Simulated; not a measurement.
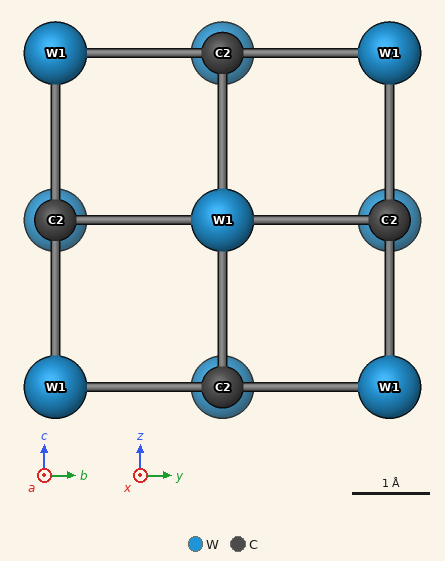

A crystal of WC (Fm-3m): the ratio of the cell's length along z to its lengths across, counted as 1 for the reference, is changed at fixed volume (a tetragonal or Bain path), with the atoms kept at their fractional coordinates. x, y and z are the Cartesian axes of the input. The picture shows the reference cell. The picture is a ball-and-stick view of the conventional cell (4 times the calculation's cell), seen along the a axis. Lengths and directions refer to the drawn axes.

The calculation used DFT PBE, scalar-relativistic, plane waves, PAW. Settings: plane-wave cutoff 420 eV; k-point mesh 20 × 20 × 20; occupations gaussian; smearing width 0.15 eV; no spin polarisation. Energies (free energies at the smearing named) are counted from the cell as listed in its source, which wasn't relaxed.

```
CELL_PARAMETERS angstrom
0.00000 2.19268 2.19268
2.19268 0.00000 2.19268
2.19268 2.19268 0.00000
ATOMIC_POSITIONS crystal
W 0.00000 0.00000 0.00000
C 0.50000 0.50000 0.50000
```

### Give the energy at each point (the relative ratio: 0.707, 0.780, 0.850, 1.000, 1.200, 1.414).

| axial ratio over its reference value | E − E(ref) (meV/atom) |
| --- | --- |
| 0.707 | 2238 |
| 0.780 | 1038 |
| 0.850 | 398 |
| 1.000 | 0 |
| 1.200 | 319 |
| 1.414 | 1061 |

Of the computed points the lowest is at the relative ratio 1.00, 0 meV/atom. The end points stand at 2238 meV/atom (0.707) and 1061 meV/atom (1.414). The unrelaxed reference is under a pressure of −1.3 GPa. The distortion takes the space group from Fm-3m to I4/mmm. At the relative ratio 1.414 the cell of the drawing goes a 4.385 → 3.907 Å, b 4.385 → 3.907 Å, c 4.385 → 5.525 Å.

The computed profile:

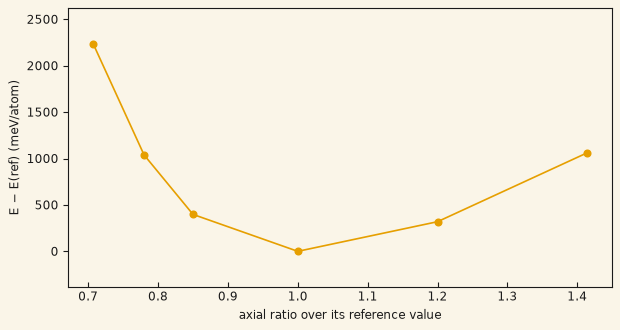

Run times: 6 of the runs behind this (PBE single point; inputs of 2 atoms) took 5.9 to 13 s of wall time each (median 9.9 s), on one thread (processor not recorded). The program was a development build.
